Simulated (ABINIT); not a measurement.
## Hubbard response calculation, with input and output: Co (part 2 of 3)

The same run, continued: Co (P-1, 2 atoms in the cell); Kohn-Sham DFT of a periodic cell, LDA-PZ, DFT+U, JTH PAW LDA v2.0, spin-polarised (ABINIT 10.8.3); cutoff 598.65 eV, 6×6×4 k-mesh, methfessel-paxton of 0.1 eV, collinear spins. The structure derives from an entry of the Crystallography Open Database. Some settings of this run were made unusual or wrong on purpose.

Geometry of the input (Å; fractional positions):
```
2.5190  0.0000  0.0000
-1.2595  2.1815  0.0000
0.0000  0.0000  4.0910
Co 0.3460  0.6770  0.2042
Co 0.6540  0.3230  0.7958
```

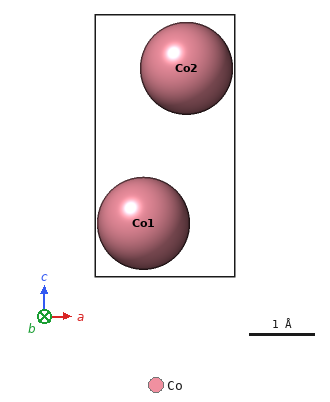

Fig. 1: The structure as given in the input (spheres-only view of the cell of the calculation, along the b axis; atoms are numbered from 1 in the order of the input). An atom can appear more than once, as a periodic image.

Output, continued
```
                       1.000000  1.000000  1.000000  1.000000  1.000000  1.000000
                       1.000000  1.000000  1.000000  1.000000  1.000000  0.000000
                       0.000000  0.000000  0.000000  0.000000
                       1.000000  1.000000  1.000000  1.000000  1.000000  1.000000
                       1.000000  1.000000  1.000000  1.000000  1.000000  1.000000
                       1.000000  1.000000  1.000000  1.000000  1.000000  0.000000
                       0.000000  0.000000  0.000000  0.000000
                       1.000000  1.000000  1.000000  1.000000  1.000000  1.000000
                       1.000000  1.000000  1.000000  1.000000  1.000000  1.000000
                       1.000000  1.000000  1.000000  1.000000  1.000000  0.000000
                       0.000000  0.000000  0.000000  0.000000
                       1.000000  1.000000  1.000000  1.000000  1.000000  1.000000
                       1.000000  1.000000  1.000000  1.000000  1.000000  1.000000
                       1.000000  1.000000  1.000000  1.000000  1.000000  0.000000
                       0.000000  0.000000  0.000000  0.000000
                       1.000000  1.000000  1.000000  1.000000  1.000000  1.000000
                       1.000000  1.000000  1.000000  1.000000  1.000000  1.000000
                       1.000000  1.000000  1.000000  1.000000  1.000000  0.000000
                       0.000000  0.000000  0.000000  0.000000
                       1.000000  1.000000  1.000000  1.000000  1.000000  1.000000
                       1.000000  1.000000  1.000000  1.000000  1.000000  1.000000
                       1.000000  1.000000  1.000000  1.000000  1.000000  0.000000
                       0.000000  0.000000  0.000000  0.000000
                       1.000000  1.000000  1.000000  1.000000  1.000000  1.000000
                       1.000000  1.000000  1.000000  1.000000  1.000000  1.000000
                       1.000000  1.000000  1.000000  1.000000  1.000000  0.000000
                       0.000000  0.000000  0.000000  0.000000
                       1.000000  1.000000  1.000000  1.000000  1.000000  1.000000
                       1.000000  1.000000  1.000000  1.000000  1.000000  1.000000
                       1.000000  1.000000  1.000000  1.000000  1.000000  0.000000
                       0.000000  0.000000  0.000000  0.000000
                       1.000000  1.000000  1.000000  1.000000  1.000000  1.000000
                       1.000000  1.000000  1.000000  1.000000  1.000000  1.000000
                       1.000000  1.000000  1.000000  1.000000  1.000000  0.000000
                       0.000000  0.000000  0.000000  0.000000
                       1.000000  1.000000  1.000000  1.000000  1.000000  1.000000
                       1.000000  1.000000  1.000000  1.000000  1.000000  1.000000
                       1.000000  1.000000  1.000000  1.000000  1.000000  0.000000
                       0.000000  0.000000  0.000000  0.000000
                       1.000000  1.000000  1.000000  1.000000  1.000000  1.000000
                       1.000000  1.000000  1.000000  1.000000  1.000000  1.000000
                       1.000000  1.000000  1.000000  1.000000  1.000000  0.000000
                       0.000000  0.000000  0.000000  0.000000
                       1.000000  1.000000  1.000000  1.000000  1.000000  1.000000
                       1.000000  1.000000  1.000000  1.000000  1.000000  1.000000
                       1.000000  1.000000  1.000000  1.000000  1.000000  0.000000
                       0.000000  0.000000  0.000000  0.000000
                       1.000000  1.000000  1.000000  1.000000  1.000000  1.000000
                       1.000000  1.000000  1.000000  1.000000  1.000000  1.000000
                       1.000000  1.000000  1.000000  1.000000  1.000000  0.000000
                       0.000000  0.000000  0.000000  0.000000
                       prtocc : prtvol=0, do not print more k-points.
           occopt           6
        pawecutdg      4.40000000E+01 Hartree
           pawujv1    -3.6749322176E-03 Hartree
           pawujv2     3.6749322176E-03 Hartree
           prtden           0
        prtebands           0
           prteig           0
            prtwf           0
            rprim      2.5190008700E+00  0.0000000000E+00  0.0000000000E+00
                      -1.2595004300E+00  2.1815187500E+00  0.0000000000E+00
                       0.0000000000E+00  0.0000000000E+00  4.0910000000E+00
          spgroup           1
           spinat      0.0000000000E+00  0.0000000000E+00  2.0000000000E+00
                       0.0000000000E+00  0.0000000000E+00  2.0000000000E+00
           tolsym      1.00000000E-06
           tolvrs      1.00000000E-03
           tsmear      3.67493222E-03 Hartree
            typat      1  1
          usepawu           1
           useylm           1
                       outvars : Printing only first  50 k-points.
           xangst      1.8926604587E-02  1.4769732948E+00  8.3531179389E-01
                       1.2405738354E+00  7.0454545520E-01  3.2556882061E+00
            xcart      3.5766099163E-02  2.7910750224E+00  1.5785105202E+00
                       2.3443447879E+00  1.3313979536E+00  6.1523590609E+00
             xred      3.4603304000E-01  6.7703901000E-01  2.0418279000E-01
                       6.5396696000E-01  3.2296099000E-01  7.9581721000E-01
            znucl       27.00000

================================================================================

 chkinp: Checking input parameters for consistency, jdtset=   1.

 chkinp: Checking input parameters for consistency, jdtset=   2.

================================================================================
== DATASET  1 ==================================================================

--- !DatasetInfo
iteration_state: {dtset: 1, }
dimensions: {natom: 2, nkpt: 76, mband: 22, nsppol: 2, nspinor: 1, nspden: 2, mpw: 768, }
cutoff_energies: {ecut:  22.0, pawecutdg:  44.0, }
electrons: {nelect:   3.40000000E+01, charge:   0.00000000E+00, occopt:   6.00000000E+00, tsmear:   3.67493222E-03, }
meta: {optdriver: 0, ionmov: 0, optcell: 0, iscf: 17, paral_kgb: 0, }
...

 Real(R)+Recip(G) space primitive vectors, cartesian coordinates (Bohr,Bohr^-1):
 R(1)=  4.7602218  0.0000000  0.0000000  G(1)=  0.2100742  0.1212864  0.0000000
 R(2)= -2.3801109  4.1224730  0.0000000  G(2)=  0.0000000  0.2425728  0.0000000
 R(3)=  0.0000000  0.0000000  7.7308696  G(3)=  0.0000000  0.0000000  0.1293516
 Unit cell volume ucvol=  1.5170970E+02 bohr^3
 Angles (23,13,12)=  9.00000000E+01  9.00000000E+01  1.20000000E+02 degrees

 Coarse grid specifications (used for wave-functions):

 getcut: wavevector=  0.0000  0.0000  0.0000  ngfft=  24  24  36
         ecut(hartree)=     22.000   => boxcut(ratio)=   2.20545

 getcut : COMMENT -
  Note that boxcut > 2.2 ; recall that boxcut=Gcut(box)/Gcut(sphere) = 2
  is sufficient for exact treatment of convolution.
  Such a large boxcut is a waste : you could raise ecut
  e.g. ecut=   26.752112 Hartrees makes boxcut=2

 Fine grid specifications (used for densities):

 getcut: wavevector=  0.0000  0.0000  0.0000  ngfft=  30  30  48
         ecut(hartree)=     44.000   => boxcut(ratio)=   2.07932

--- Pseudopotential description ------------------------------------------------
- pspini: atom type   1  psp file is ./Co.LDA_PW-JTH.xml
 Pseudopotential format is: paw10
 basis_size (lnmax)=  6 (lmn_size= 18), orbitals=   0   0   1   1   2   2
 Spheres core radius: rc_sph= 2.10903434
 Shapefunction is SIN type: shapef(r)=[sin(pi*r/rshp)/(pi*r/rshp)]**2
 Radius for shape functions =  1.60384542
 Compensation charge density is not taken into account in XC energy/potential

   9.92764661E+02                                ecore*ucvol(ha*bohr**3)
--------------------------------------------------------------------------------

-inwffil : will read wavefunctions from disk file runi_DS1_WFK

 ******************************************
 DFT+U Method used: FLL
 ******************************************

================================================================================

--- !BeginCycle
iteration_state: {dtset: 1, }
solver: {iscf: 17, nstep: 60, nline: 4, wfoptalg: 10, }
tolerances: {tolvrs: 1.00E-03, }
...

     iter   Etot(hartree)      deltaE(h)  residm     nres2   difmagsph maxmagsph
 ETOT  1  -293.02862559922    -2.930E+02 6.244E-05 7.284E-01 2.898E-01 2.898E-01
 ETOT  2  -293.02944933578    -8.237E-04 2.324E-05 1.457E+00 2.175E-01 5.072E-01
 ETOT  3  -293.02790159638     1.548E-03 1.435E-04 4.502E-01 5.588E-01 1.827E-01
 ETOT  4  -293.03240625490    -4.505E-03 4.258E-03 1.629E+01 4.512E-02 1.706E-01
 ETOT  5  -293.02796862663     4.438E-03 3.239E-03 1.750E-01 5.970E-02 2.302E-01
 ETOT  6  -293.02810777379    -1.391E-04 4.741E-05 1.395E-01 7.321E-02 3.035E-01
 ETOT  7  -293.02838280751    -2.750E-04 3.562E-04 2.593E-01 1.786E-01 4.821E-01
 ETOT  8  -293.02864539866    -2.626E-04 8.309E-04 1.213E-01 1.455E-01 5.907E-01
 ETOT  9  -293.02927835397    -6.330E-04 1.526E-03 1.890E-01 3.311E-01 8.127E-01
 ETOT 10  -293.02939862790    -1.203E-04 1.284E-04 4.513E-02 1.169E-01 8.817E-01
 ETOT 11  -293.02953675768    -1.381E-04 2.264E-04 3.157E-02 8.657E-02 9.683E-01
 ETOT 12  -293.02952511589     1.164E-05 5.883E-05 3.896E-02 6.704E-02 9.835E-01
 ETOT 13  -293.02952758021    -2.464E-06 1.983E-04 8.438E-02 1.736E-01 9.537E-01
 ETOT 14  -293.02954040502    -1.282E-05 2.715E-04 2.040E-02 1.271E-01 9.852E-01
 ETOT 15  -293.02953491063     5.494E-06 5.305E-05 5.464E-03 3.432E-02 9.941E-01
 ETOT 16  -293.02953838210    -3.471E-06 5.137E-05 1.609E-03 6.913E-02 9.669E-01
 ETOT 17  -293.02954232061    -3.939E-06 3.094E-05 2.492E-03 2.989E-02 9.818E-01
 ETOT 18  -293.02954248521    -1.646E-07 1.275E-05 1.486E-04 3.374E-03 9.798E-01

 At SCF step   18       nres2   =  1.49E-04 < tolvrs=  1.00E-03 =>converged.

 Cartesian components of stress tensor (hartree/bohr^3)
  sigma(1 1)=  6.95357358E-04  sigma(3 2)=  7.79486922E-05
  sigma(2 2)=  6.11210838E-04  sigma(3 1)=  6.03942900E-05
  sigma(3 3)=  2.13383344E-04  sigma(2 1)=  3.70371378E-05

--- !ResultsGS
iteration_state: {dtset: 1, }
comment   : Summary of ground state results
lattice_vectors:
- [  4.7602218,   0.0000000,   0.0000000, ]
- [ -2.3801109,   4.1224730,   0.0000000, ]
- [  0.0000000,   0.0000000,   7.7308696, ]
lattice_lengths: [   4.76022,    4.76022,    7.73087, ]
lattice_angles: [ 90.000,  90.000, 120.000, ] # degrees, (23, 13, 12)
lattice_volume:   1.5170970E+02
convergence: {deltae: -1.646E-07, res2:  1.486E-04, residm:  1.275E-05, diffor: null, }
etotal    :  -2.93029542E+02
entropy   :   0.00000000E+00
fermie    :   4.89910755E-01
cartesian_stress_tensor: # hartree/bohr^3
- [  6.95357358E-04,   3.70371378E-05,   6.03942900E-05, ]
- [  3.70371378E-05,   6.11210838E-04,   7.79486922E-05, ]
- [  6.03942900E-05,   7.79486922E-05,   2.13383344E-04, ]
pressure_GPa:  -1.4906E+01
xred      :
- [  3.4603E-01,   6.7704E-01,   2.0418E-01, Co]
- [  6.5397E-01,   3.2296E-01,   7.9582E-01, Co]
cartesian_forces: # hartree/bohr
- [ -3.19428736E-03,  -3.92365275E-03,   5.22310435E-02, ]
- [  3.19428736E-03,   3.92365275E-03,  -5.22310435E-02, ]
force_length_stats: {min:   5.24755222E-02, max:   5.24755222E-02, mean:   5.24755222E-02, }
...

 Integrated electronic and magnetization densities in atomic spheres:
 ------------------------------------------------------------------------------------------------------------
 Radius=ratsph(iatom), smearing ratsm=  0.0000. Diff(up-dn)=approximate z local magnetic moment.
    Atom    Radius    up_density   dn_density  Total(up+dn)  Diff(up-dn)
    1 Co   2.10903     7.969858     7.653731     15.623589     0.316127
    2 Co   2.10903     7.317877     8.297676     15.615553    -0.979799
 ------------------------------------------------------------------------------------------------------------
  Sum:                15.287735    15.951408     31.239143    -0.663673
 Total magnetization (from the atomic spheres):               -0.663673
 Total magnetization (exact up - dn):                         -0.656206

 ---------- DFT+U DATA ---------------------------------------------------

 ====== For Atom     1, occupations for correlated orbitals. lpawu =   2

 Atom   1. Occ. for lpawu and for spin  1 =   3.60401
 Atom   1. Occ. for lpawu and for spin  2 =   3.29000
 => On atom   1,  local Mag. for lpawu is       -0.314008

 == Occupation matrix for correlated orbitals:

 Occupation matrix for spin  1
     0.73261    0.00085   -0.00101   -0.03007   -0.00187
     0.00085    0.71016    0.00234    0.00392   -0.03287
    -0.00101    0.00234    0.70565    0.00226   -0.00105
    -0.03007    0.00392    0.00226    0.71911    0.00086
    -0.00187   -0.03287   -0.00105    0.00086    0.73647

 Occupation matrix for spin  2
     0.66149   -0.00073    0.00201   -0.03789   -0.00045
    -0.00073    0.63711   -0.00101   -0.00111   -0.03606
     0.00201   -0.00101    0.69388   -0.00109    0.00225
    -0.03789   -0.00111   -0.00109    0.63519   -0.00072
    -0.00045   -0.03606    0.00225   -0.00072    0.66232

 ====== For Atom     2, occupations for correlated orbitals. lpawu =   2

 Atom   2. Occ. for lpawu and for spin  1 =   2.95144
 Atom   2. Occ. for lpawu and for spin  2 =   3.92926
 => On atom   2,  local Mag. for lpawu is        0.977821

 == Occupation matrix for correlated orbitals:

 Occupation matrix for spin  1
     0.57219    0.00010   -0.00268   -0.00030   -0.00047
     0.00010    0.59044    0.00164   -0.00023   -0.00061
    -0.00268    0.00164    0.62640    0.00149   -0.00358
    -0.00030   -0.00023    0.00149    0.59017    0.00004
    -0.00047   -0.00061   -0.00358    0.00004    0.57225

 Occupation matrix for spin  2
     0.81476   -0.00004    0.00360   -0.04078   -0.00080
    -0.00004    0.74088    0.00068    0.00361   -0.04099
     0.00360    0.00068    0.80798    0.00056    0.00432
    -0.04078    0.00361    0.00056    0.74919   -0.00004
    -0.00080   -0.04099    0.00432   -0.00004    0.81645

 ---------- calculate U, (J) start ----------

 All pawujat  ok and equal to   1
 macro_uj=4 and nspden=2, Hunds J determination -- L. MacEnulty August 2021

*********************************************************************
************************  Linear Response J  ************************

 Info printed for perturbed atom:    1

  Perturbations         Magnetizations
 --------------- -----------------------------
    beta  [eV]     Unscreened      Screened
 --------------- -----------------------------
   0.0000000000   0.0000028621   0.0000028621
  -0.1000000000   0.1323471459   0.3139185190

                    Scalar response functions:
                    Chi0 [eV^-1]:     -2.94098
                    Chi [eV^-1]:      -3.13916

 The scalar J from the two-point regression scheme is   0.02147 eV.
*********************************************************************
*********************************************************************
Note: For more reliable linear regressions of the response
matrices, it is advised that you have more than two points.
See the LRUJ protocol for more information.

 URES      ii    nat       r_max    U(J)[eV]   U_ASA[eV]   U_inf[eV]
 URES       1      2     4.13070     0.26942     0.22337     0.20234
 URES       2     16     9.38570     0.02013     0.01669     0.01512
 URES       3     54    13.34990     0.02107     0.01747     0.01582
 URES       4    128    18.77140     0.02130     0.01766     0.01599
 URES       5    250    22.70900     0.02138     0.01772     0.01606

 ---------- calculate U, (J) end --------------

================================================================================

 ----iterations are completed or convergence reached----

 Mean square residual over all n,k,spin=   26.805E-08; max=  12.753E-06
 reduced coordinates (array xred) for    2 atoms
       0.346033040000      0.677039010000      0.204182790000
       0.653966960000      0.322960990000      0.795817210000
 rms dE/dt=  2.3335E-01; max dE/dt=  4.0305E-01; dE/dt below (all hartree)
    1       0.015196470243      0.008581556630     -0.404531420987
    2      -0.015214562085     -0.008563232129      0.403051349901

 cartesian coordinates (angstrom) at end:
    1      0.01892660458697     1.47697329479644     0.83531179389000
    2      1.24057383541303     0.70454545520356     3.25568820611000

 cartesian forces (hartree/bohr) at end:
    1     -0.00319428735590    -0.00392365275047     0.05223104350789
    2      0.00319428735590     0.00392365275047    -0.05223104350789
 frms,max,avg= 3.0296757E-02 5.2231044E-02   1.900E-06 -1.125E-06  9.572E-05 h/b
```

Timing: the ABINIT run behind this (2 atoms in its input) took 11 min of wall time on one thread of Intel Xeon Platinum 8259CL (Skylake/Cascade Lake). The host was shared, so the time is rough.
